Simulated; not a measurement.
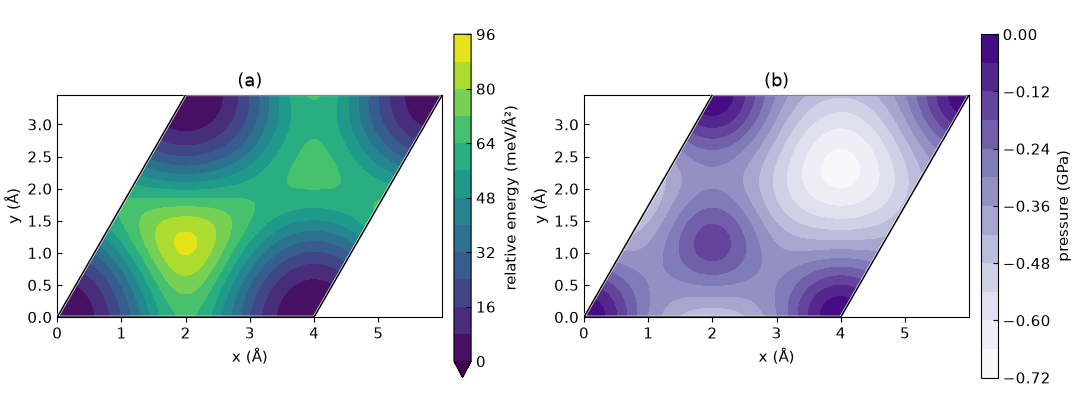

InGaP₂ (R3m, No. 160; 12 atoms in the cell). Gamma surface: rigid slide across a plane, one fault a cell; the plane is (0 0 −1) of the conventional cell, and the faces at the cut hold In and P. Places are given modulo a cell vector. The map is drawn in real space over the plane of the slide. Nothing is relaxed (rigid halves, spacing across the cut fixed). Grid: 6 × 6 points; 10 points were computed and 26 follow by symmetry. Energies: meV/Å², counted from the lowest grid point. Method: DFT PBEsol, scalar-relativistic, plane waves, PAW. Settings: cutoff 420 eV, k-mesh 8×8×2 in the order of the run's cell vectors, gaussian smearing 0.05 eV, no spin polarisation.

Panel (a) is the energy and panel (b) the computed pressure on the same grid.

The picture shows filled contours, the outline of one cell of the plane. Between grid points the surface is interpolated.

Q: How does the pressure vary over the map, and what is it at the lowest grid point?

A: It runs from −0.69 GPa at (4/6, 4/6) of the cell vectors to −0.01 GPa at (0/6, 0/6) of the cell vectors. At the lowest grid point, (0/6, 0/6) of the cell vectors, it is −0.01 GPa.

PAW datasets: the set soft_1.

The run behind this (12 atoms in its input) took 17 min on 2 threads of Arm Neoverse N1. Launch command: `dft run input.yaml --threads 2 --pin off --max-ram 4096MiB --backend cpu --events-out ev --progress --plain --runs-dir out`. The host was shared with other jobs. The program was a development build.
